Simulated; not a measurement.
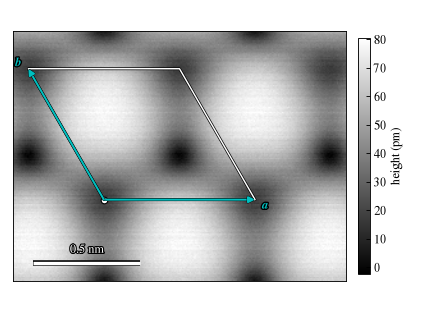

Constant-current image at a set point of 9.1 × 10⁻⁵ e/Å³ of Ba3Sr(111) (Fm-3m bulk, the cell from a database of computed structures, not from a measurement, 7 atomic planes (those closer than 0.6 Å count as one), 8 Å, Ba-terminated, slab composition Ba6Sr), sample bias +0.25 V. The white outline is the surface cell of the coordinates below, with its origin (dot) on a lattice point and its vectors a and b marked. Noise was added to mimic a scan.

Model: Tersoff–Hamann, s-wave tip, no tip–sample forces. Bias windows are sharp sums over the levels of the k mesh.

These are results of DFT PBEsol, scalar-relativistic, plane waves, PAW, not measurements. Cutoff 420 eV, 12 × 12 k-points, Gaussian smearing 0.1 eV, dipole correction. The slab is a cut without reconstruction beyond its cell, at the source's lattice constants, with its lower half held fixed and the rest relaxed. No spin polarisation. The run warns that the functional's potential is rough in the thin density of the vacuum, where the tip is; weak contrasts and barriers may feel it.

```cif
data_structure
_symmetry_space_group_name_H-M 'P 1'
_symmetry_Int_Tables_number 1
_cell_length_a 7.0892
_cell_length_b 7.0892
_cell_length_c 28.6825
_cell_angle_alpha 90.000
_cell_angle_beta 90.000
_cell_angle_gamma 120.000
_cell_volume 1248.36
loop_
_atom_site_label
_atom_site_type_symbol
_atom_site_fract_x
_atom_site_fract_y
_atom_site_fract_z
_atom_site_occupancy
Ba1 Ba 0.66667 0.33333 0.34865 1
Ba2 Ba 0.33333 0.66667 0.39910 1
Ba3 Ba 0.00000 0.00000 0.44955 1
Sr1 Sr 0.66667 0.33333 0.49584 1
Ba4 Ba 0.33333 0.66667 0.55125 1
Ba5 Ba 0.00000 0.00000 0.58938 1
Ba6 Ba 0.66667 0.33333 0.63981 1
```

The last single point, restarted from the relaxation's density, took 7.9 min on 1 thread of Arm Neoverse V1 (shared host), peak memory 1.6 GiB.

> Which atoms or sites appear bright, which dark, and how strong is the contrast?

The brightest spots lie over the sites above the Ba atoms 2.5 Å below the top plane; the darkest points are over the top Ba atoms. The corrugation is 78 pm at a mean tip height of 4.0 Å.
